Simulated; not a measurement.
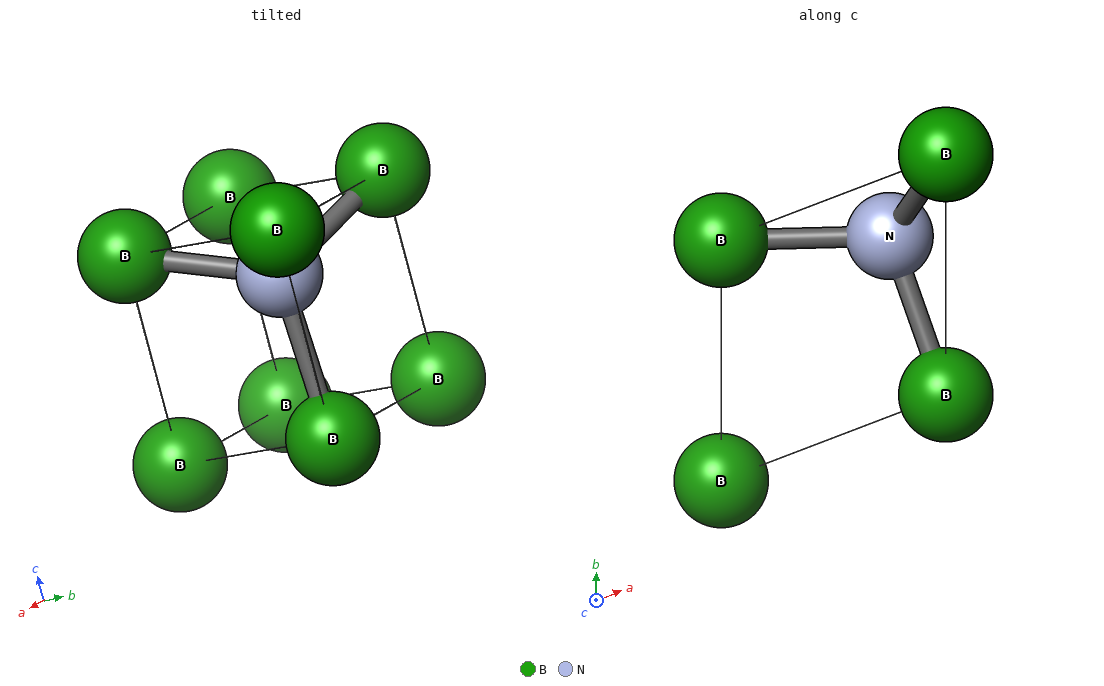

Ball-and-stick drawing of the structure, looking slightly off an axis and along the c axis. The lines enclose the simulation cell; boundary atoms appear with their images.

Full input:
```yaml
crystal:
  lattice:
    - [0.0475741484, 1.8123485119, 1.8123485119]
    - [1.8123485119, 0.0475741484, 1.8123485119]
    - [1.8599226603, 1.8599226603, 0.0]
  atoms:
    - { symbol: B, position: [0.0, 0.0, 0.0] }
    - { symbol: "N", position: [0.75, 0.75, 0.75] }
basis:
  ecutwfc: 420
kpoints:
  mp_grid: { grid: [12, 12, 12] }
hamiltonian:
  xc: pbe
scf:
  occupations: { method: gaussian, width: 0.05 }
output:
  forces: true
  stress: true
  eigenvalues: true
  write_density: true
  write_potential: true
  elf: true
  volumetric_format: npy
```
Run as:
```sh
dft run input.yaml --threads 1 --pin off --max-ram 2560MiB --backend cpu --events-out ev --progress --plain --runs-dir out
```

Setup: DFT PBE, scalar-relativistic, plane waves, PAW; a basis cut at 420 eV, a 12×12×12 grid in reciprocal space, Gaussian smearing of 0.05 eV, no spin polarisation.

Q: Classify it as metallic or gapped, with the value.

A: An insulator at this level, with a gap of 4.19 eV on the k-mesh (the true edges may lie between mesh points, so the gap can be somewhat smaller).

Q: What is the pressure at this volume?

A: The computed pressure is 1.2 GPa (compressed: it would expand). The stress isn't hydrostatic: its largest component is 23.3 GPa in size.

The initial geometry was a structure listed in the Materials Project. The cell was then strained or its atoms displaced on purpose. An electronic-structure calculation with the program was run on it.

Time and hardware: the PBE single point behind this (2 atoms in its input) took 4.2 s of wall time on one thread of Arm Neoverse V2, with a peak memory of 0.3 GiB. The host was shared, so the time is rough. The program was a development build.
